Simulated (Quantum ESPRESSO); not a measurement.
Electronic-structure run, with input and output: HfC (part 1 of 2)

The run: band-structure run of HfC (2 atoms in the cell). Method and program: Kohn-Sham DFT of a periodic cell, PBEsol, SG15 PBE 1.2, no spin polarisation (Quantum ESPRESSO 7.5).

The structure derives from an entry of the Crystallography Open Database.

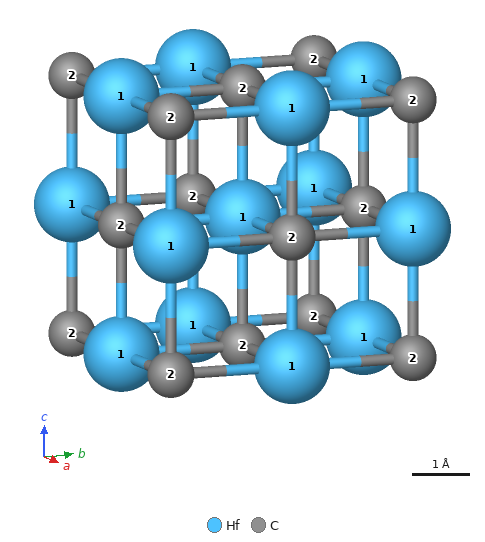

**Figure 1.** The structure as given in the input (ball-and-stick view of the cell 4 times as large as that of the calculation, set on its symmetry axes, seen slightly off an axis; atoms are numbered from 1 in the order of the input). An atom can appear more than once, as a periodic image. Near neighbours in the periodic cell (some may lie outside the picture): Hf has 6 C at 2.33 Å; C has 6 Hf at 2.33 Å.

### Input
```
&CONTROL
  calculation = 'scf'
  prefix = 'pwscf'
  outdir = './tmp'
  pseudo_dir = './pseudo'
  tprnfor = .true.
  tstress = .true.
  disk_io = 'low'
/
&SYSTEM
  ibrav = 0
  nat = 2
  ntyp = 2
  ecutwfc = 88
  nbnd = 22
  input_dft = 'pbesol'
  occupations = 'smearing'
  smearing = 'fd'
  degauss = 0.00367493
/
&ELECTRONS
  conv_thr = 4d-10
  electron_maxstep = 120
  mixing_beta = 0.5
/
ATOMIC_SPECIES
Hf   178.4900 Hf_ONCV_PBE-1.2.upf
C     12.0110 C_ONCV_PBE-1.2.upf
CELL_PARAMETERS angstrom
   0.0000000000    2.3250000000    2.3250000000
   2.3250000000    0.0000000000    2.3250000000
   2.3250000000    2.3250000000    0.0000000000
ATOMIC_POSITIONS crystal
Hf     0.5000000000    0.5000000000    0.5000000000
C      0.0000000000    0.0000000000    0.0000000000
K_POINTS automatic
10 10 10 0 0 0
```

### File bands.in
```
&CONTROL
  calculation = 'bands'
  prefix = 'pwscf'
  outdir = './tmp'
  pseudo_dir = './pseudo'
  disk_io = 'low'
  verbosity = 'high'
/
&SYSTEM
  ibrav = 0
  nat = 2
  ntyp = 2
  ecutwfc = 88
  nbnd = 22
  input_dft = 'pbesol'
  occupations = 'smearing'
  smearing = 'fd'
  degauss = 0.00367493
/
&ELECTRONS
  conv_thr = 1d-08
  electron_maxstep = 120
  mixing_beta = 0.5
  diago_full_acc = .true.
  startingwfc = 'random'
/
ATOMIC_SPECIES
Hf   178.4900 Hf_ONCV_PBE-1.2.upf
C     12.0110 C_ONCV_PBE-1.2.upf
CELL_PARAMETERS angstrom
   0.0000000000    2.3250000000    2.3250000000
   2.3250000000    0.0000000000    2.3250000000
   2.3250000000    2.3250000000    0.0000000000
ATOMIC_POSITIONS crystal
Hf     0.5000000000    0.5000000000    0.5000000000
C      0.0000000000    0.0000000000    0.0000000000
K_POINTS crystal
60
 0.0000000000  0.0000000000  0.0000000000 1
 0.0625000000  0.0000000000  0.0625000000 1
 0.1250000000  0.0000000000  0.1250000000 1
 0.1875000000  0.0000000000  0.1875000000 1
 0.2500000000  0.0000000000  0.2500000000 1
 0.3125000000  0.0000000000  0.3125000000 1
 0.3750000000  0.0000000000  0.3750000000 1
 0.4375000000  0.0000000000  0.4375000000 1
 0.5000000000  0.0000000000  0.5000000000 1
 0.5000000000  0.0625000000  0.5625000000 1
 0.5000000000  0.1250000000  0.6250000000 1
 0.5000000000  0.1875000000  0.6875000000 1
 0.5000000000  0.2500000000  0.7500000000 1
 0.4375000000  0.3125000000  0.7500000000 1
 0.3750000000  0.3750000000  0.7500000000 1
 0.3375000000  0.3375000000  0.6750000000 1
 0.3000000000  0.3000000000  0.6000000000 1
 0.2625000000  0.2625000000  0.5250000000 1
 0.2250000000  0.2250000000  0.4500000000 1
 0.1875000000  0.1875000000  0.3750000000 1
 0.1500000000  0.1500000000  0.3000000000 1
 0.1125000000  0.1125000000  0.2250000000 1
 0.0750000000  0.0750000000  0.1500000000 1
 0.0375000000  0.0375000000  0.0750000000 1
 0.0000000000  0.0000000000  0.0000000000 1
 0.0625000000  0.0625000000  0.0625000000 1
 0.1250000000  0.1250000000  0.1250000000 1
 0.1875000000  0.1875000000  0.1875000000 1
 0.2500000000  0.2500000000  0.2500000000 1
 0.3125000000  0.3125000000  0.3125000000 1
 0.3750000000  0.3750000000  0.3750000000 1
 0.4375000000  0.4375000000  0.4375000000 1
 0.5000000000  0.5000000000  0.5000000000 1
 0.5250000000  0.4500000000  0.5250000000 1
 0.5500000000  0.4000000000  0.5500000000 1
 0.5750000000  0.3500000000  0.5750000000 1
 0.6000000000  0.3000000000  0.6000000000 1
 0.6250000000  0.2500000000  0.6250000000 1
 0.5833333333  0.2500000000  0.6666666667 1
 0.5416666667  0.2500000000  0.7083333333 1
 0.5000000000  0.2500000000  0.7500000000 1
 0.5000000000  0.2857142857  0.7142857143 1
 0.5000000000  0.3214285714  0.6785714286 1
 0.5000000000  0.3571428571  0.6428571429 1
 0.5000000000  0.3928571429  0.6071428571 1
 0.5000000000  0.4285714286  0.5714285714 1
 0.5000000000  0.4642857143  0.5357142857 1
 0.5000000000  0.5000000000  0.5000000000 1
 0.4821428571  0.4821428571  0.5357142857 1
 0.4642857143  0.4642857143  0.5714285714 1
 0.4464285714  0.4464285714  0.6071428571 1
 0.4285714286  0.4285714286  0.6428571429 1
 0.4107142857  0.4107142857  0.6785714286 1
 0.3928571429  0.3928571429  0.7142857143 1
 0.3750000000  0.3750000000  0.7500000000 1
 0.6250000000  0.2500000000  0.6250000000 1
 0.5937500000  0.1875000000  0.5937500000 1
 0.5625000000  0.1250000000  0.5625000000 1
 0.5312500000  0.0625000000  0.5312500000 1
 0.5000000000  0.0000000000  0.5000000000 1
```

Hardware: 1 thread of Arm Neoverse V2, 24 GiB of memory available, shared host.

Launch command:
```bash
OMP_NUM_THREADS=1 pw.x -in pw.in > pw.out
OMP_NUM_THREADS=1 pw.x -in bands.in > bands.out
```

### Log
```
This program is part of the open-source Quantum ESPRESSO suite
     for quantum simulation of materials; please cite
         "P. Giannozzi et al., J. Phys.:Condens. Matter 21 395502 (2009);
         "P. Giannozzi et al., J. Phys.:Condens. Matter 29 465901 (2017);
         "P. Giannozzi et al., J. Chem. Phys. 152 154105 (2020);
          URL
     in publications or presentations arising from this work. More details at

     IMPORTANT: XC functional enforced from input :
     Exchange-correlation= PBESOL
                           (   1   4  10   8   0   0   0)
     Any further DFT definition will be discarded
     Please, verify this is what you really want

     Message from routine setup:
     using ibrav=0 with symmetry is DISCOURAGED, use correct ibrav instead

     G-vector sticks info
     --------------------
     sticks:   dense  smooth     PW     G-vecs:    dense   smooth      PW
     Sum         931     931    283                18907    18907    3119

     Using Slab Decomposition

     bravais-lattice index     =            0
     lattice parameter (alat)  =       6.2135  a.u.
     unit-cell volume          =     169.6272 (a.u.)^3
     number of atoms/cell      =            2
     number of atomic types    =            2
     number of electrons       =        30.00
     number of Kohn-Sham states=           22
     kinetic-energy cutoff     =      88.0000  Ry
     charge density cutoff     =     352.0000  Ry
     scf convergence threshold =      4.0E-10
     mixing beta               =       0.5000
     number of iterations used =            8  plain     mixing
     Exchange-correlation= PBESOL
                           (   1   4  10   8   0   0   0)

     celldm(1)=   6.213507  celldm(2)=   0.000000  celldm(3)=   0.000000
     celldm(4)=   0.000000  celldm(5)=   0.000000  celldm(6)=   0.000000

     crystal axes: (cart. coord. in units of alat)
               a(1) = (   0.000000   0.707107   0.707107 )
               a(2) = (   0.707107   0.000000   0.707107 )
               a(3) = (   0.707107   0.707107   0.000000 )

     reciprocal axes: (cart. coord. in units 2 pi/alat)
               b(1) = ( -0.707107  0.707107  0.707107 )
               b(2) = (  0.707107 -0.707107  0.707107 )
               b(3) = (  0.707107  0.707107 -0.707107 )

     PseudoPot. # 1 for Hf read from file:
     Hf_ONCV_PBE-1.2.upf
     Pseudo is Norm-conserving, Zval = 26.0
     Generated using ONCVPSP code by D. R. Hamann
     Using radial grid of  602 points,  8 beta functions with:
                l(1) =   0
                l(2) =   0
                l(3) =   1
                l(4) =   1
                l(5) =   2
                l(6) =   2
                l(7) =   3
                l(8) =   3

     PseudoPot. # 2 for C  read from file:
     C_ONCV_PBE-1.2.upf
     Pseudo is Norm-conserving, Zval =  4.0
     Generated using ONCVPSP code by D. R. Hamann
     Using radial grid of  602 points,  4 beta functions with:
                l(1) =   0
                l(2) =   0
                l(3) =   1
                l(4) =   1

     atomic species   valence    mass     pseudopotential
     Hf               26.00   178.49000     Hf( 1.00)
     C                 4.00    12.01100     C ( 1.00)

     48 Sym. Ops., with inversion, found

   Cartesian axes

     site n.     atom                  positions (alat units)
         1        Hf     tau(   1) = (   0.7071068   0.7071068   0.7071068  )
         2        C      tau(   2) = (   0.0000000   0.0000000   0.0000000  )

     number of k points=    47  Fermi-Dirac smearing, width (Ry)=  0.0037
                       cart. coord. in units 2pi/alat
        k(    1) = (   0.0000000   0.0000000   0.0000000), wk =   0.0020000
        k(    2) = (   0.0707107   0.0707107  -0.0707107), wk =   0.0160000
        k(    3) = (   0.1414214   0.1414214  -0.1414214), wk =   0.0160000
        k(    4) = (   0.2121320   0.2121320  -0.2121320), wk =   0.0160000
        k(    5) = (   0.2828427   0.2828427  -0.2828427), wk =   0.0160000
        k(    6) = (  -0.3535534  -0.3535534   0.3535534), wk =   0.0080000
        k(    7) = (   0.1414214  -0.0000000   0.0000000), wk =   0.0120000
        k(    8) = (   0.2121320   0.0707107  -0.0707107), wk =   0.0480000
        k(    9) = (   0.2828427   0.1414214  -0.1414214), wk =   0.0480000
        k(   10) = (   0.3535534   0.2121320  -0.2121320), wk =   0.0480000
        k(   11) = (  -0.2828427  -0.4242641   0.4242641), wk =   0.0480000
        k(   12) = (  -0.2121320  -0.3535534   0.3535534), wk =   0.0480000
        k(   13) = (  -0.1414214  -0.2828427   0.2828427), wk =   0.0480000
        k(   14) = (  -0.0707107  -0.2121320   0.2121320), wk =   0.0480000
        k(   15) = (   0.0000000  -0.1414214   0.1414214), wk =   0.0240000
        k(   16) = (   0.2828427  -0.0000000   0.0000000), wk =   0.0120000
        k(   17) = (   0.3535534   0.0707107  -0.0707107), wk =   0.0480000
        k(   18) = (   0.4242641   0.1414214  -0.1414214), wk =   0.0480000
        k(   19) = (  -0.2121320  -0.4949747   0.4949747), wk =   0.0480000
        k(   20) = (  -0.1414214  -0.4242641   0.4242641), wk =   0.0480000
        k(   21) = (  -0.0707107  -0.3535534   0.3535534), wk =   0.0480000
        k(   22) = (   0.0000000  -0.2828427   0.2828427), wk =   0.0240000
        k(   23) = (   0.4242641   0.0000000  -0.0000000), wk =   0.0120000
        k(   24) = (   0.4949747   0.0707107  -0.0707107), wk =   0.0480000
        k(   25) = (  -0.1414214  -0.5656854   0.5656854), wk =   0.0480000
        k(   26) = (  -0.0707107  -0.4949747   0.4949747), wk =   0.0480000
        k(   27) = (  -0.0000000  -0.4242641   0.4242641), wk =   0.0240000
        k(   28) = (   0.5656854  -0.0000000   0.0000000), wk =   0.0120000
        k(   29) = (  -0.0707107  -0.6363961   0.6363961), wk =   0.0480000
        k(   30) = (   0.0000000  -0.5656854   0.5656854), wk =   0.0240000
        k(   31) = (  -0.7071068   0.0000000   0.0000000), wk =   0.0060000
        k(   32) = (   0.2828427   0.1414214   0.0000000), wk =   0.0480000
        k(   33) = (   0.3535534   0.2121320  -0.0707107), wk =   0.0960000
        k(   34) = (  -0.2828427  -0.4242641   0.5656854), wk =   0.0960000
        k(   35) = (  -0.2121320  -0.3535534   0.4949747), wk =   0.0480000
        k(   36) = (   0.4242641   0.1414214  -0.0000000), wk =   0.0480000
        k(   37) = (  -0.2121320  -0.4949747   0.6363961), wk =   0.0960000
        k(   38) = (  -0.1414214  -0.4242641   0.5656854), wk =   0.0960000
        k(   39) = (  -0.0707107  -0.3535534   0.4949747), wk =   0.0960000
        k(   40) = (   0.0000000  -0.2828427   0.4242641), wk =   0.0480000
        k(   41) = (  -0.1414214  -0.5656854   0.7071068), wk =   0.0480000
        k(   42) = (  -0.0707107  -0.4949747   0.6363961), wk =   0.0960000
        k(   43) = (   0.0000000  -0.4242641   0.5656854), wk =   0.0480000
        k(   44) = (  -0.7071068   0.1414214   0.0000000), wk =   0.0240000
        k(   45) = (  -0.1414214  -0.4242641   0.7071068), wk =   0.0480000
        k(   46) = (  -0.0707107  -0.3535534   0.6363961), wk =   0.0480000
        k(   47) = (  -0.7071068   0.2828427   0.0000000), wk =   0.0240000

     Dense  grid:    18907 G-vectors     FFT dimensions: (  40,  40,  40)

     Initial potential from superposition of free atoms

     starting charge      29.8715, renormalised to      30.0000
     Starting wfcs are random

     Self-consistent Calculation

     iteration #  1     ecut=    88.00 Ry     beta= 0.50
     Davidson diagonalization with overlap
     ethr =  1.00E-02,  avg # of iterations = 10.4

     total energy              =    -458.26096754 Ry
     estimated scf accuracy    <       0.66366596 Ry

     iteration #  2     ecut=    88.00 Ry     beta= 0.50
     Davidson diagonalization with overlap
     ethr =  2.21E-03,  avg # of iterations =  2.0

     total energy              =    -458.47623344 Ry
     estimated scf accuracy    <       0.29874288 Ry

     iteration #  3     ecut=    88.00 Ry     beta= 0.50
     Davidson diagonalization with overlap
     ethr =  9.96E-04,  avg # of iterations =  1.8

     total energy              =    -458.52670306 Ry
     estimated scf accuracy    <       0.00398834 Ry

     iteration #  4     ecut=    88.00 Ry     beta= 0.50
     Davidson diagonalization with overlap
     ethr =  1.33E-05,  avg # of iterations =  3.1

     total energy              =    -458.52701346 Ry
     estimated scf accuracy    <       0.00059869 Ry

     iteration #  5     ecut=    88.00 Ry     beta= 0.50
     Davidson diagonalization with overlap
     ethr =  2.00E-06,  avg # of iterations =  2.9

     total energy              =    -458.52706732 Ry
     estimated scf accuracy    <       0.00001106 Ry

     iteration #  6     ecut=    88.00 Ry     beta= 0.50
     Davidson diagonalization with overlap
     ethr =  3.69E-08,  avg # of iterations =  2.7

     total energy              =    -458.52706875 Ry
     estimated scf accuracy    <       0.00000546 Ry

     iteration #  7     ecut=    88.00 Ry     beta= 0.50
     Davidson diagonalization with overlap
     ethr =  1.82E-08,  avg # of iterations =  2.0

     total energy              =    -458.52706948 Ry
     estimated scf accuracy    <       0.00000019 Ry

     iteration #  8     ecut=    88.00 Ry     beta= 0.50
     Davidson diagonalization with overlap
     ethr =  6.30E-10,  avg # of iterations =  2.0

     total energy              =    -458.52706952 Ry
     estimated scf accuracy    <       0.00000001 Ry

     iteration #  9     ecut=    88.00 Ry     beta= 0.50
     Davidson diagonalization with overlap
     ethr =  4.92E-11,  avg # of iterations =  2.0

     total energy              =    -458.52706952 Ry
     estimated scf accuracy    <          3.5E-09 Ry

     iteration # 10     ecut=    88.00 Ry     beta= 0.50
     Davidson diagonalization with overlap
     ethr =  1.17E-11,  avg # of iterations =  1.9

     End of self-consistent calculation

          k = 0.0000 0.0000 0.0000 (  2421 PWs)   bands (ev):

   -37.3590  -5.7822  -5.7822  -5.7822  11.3913  12.8605  12.9500  12.9500
    12.9500  13.0016  13.0016  13.0016  24.8119  24.8119  24.8119  25.0512
    25.0512  25.0512  27.1068  27.1068  30.4757  34.6451

          k = 0.0707 0.0707-0.0707 (  2373 PWs)   bands (ev):

   -37.3551  -5.8519  -5.7890  -5.7890  11.6358  12.8644  12.9553  12.9562
    12.9562  12.9959  12.9959  13.0019  23.3814  23.7823  23.7823  25.4778
    25.4778  25.8797  28.2240  28.2240  31.0274  35.3281

          k = 0.1414 0.1414-0.1414 (  2361 PWs)   bands (ev):

   -37.3450  -6.0298  -5.8065  -5.8065  12.2851  12.8750  12.9710  12.9710
    12.9836  12.9836  13.0025  13.0068  21.5949  22.5226  22.5226  26.2230
    26.2230  26.4179  30.2155  30.2155  32.1787  36.9390

          k = 0.2121 0.2121-0.2121 (  2367 PWs)   bands (ev):

   -37.3324  -6.2411  -5.8281  -5.8281  12.7677  12.8895  12.9616  12.9616
    12.9983  12.9983  13.0033  13.5470  19.8603  21.5384  21.5384  27.0886
    27.3046  27.3046  32.3222  32.3222  32.8117  37.6962

          k = 0.2828 0.2828-0.2828 (  2364 PWs)   bands (ev):

   -37.3223  -6.4059  -5.8454  -5.8454  12.8201  12.9025  12.9485  12.9485
    13.0039  13.0176  13.0176  14.6440  18.3412  20.9239  20.9239  28.1884
    28.4491  28.4491  31.7568  34.1720  34.1720  37.9492
```

Cost: the PBEsol band structure behind this (2 atoms in its input) took 92 s of wall time on one thread of Arm Neoverse V2. The machine was shared with other jobs, which can slow a run.
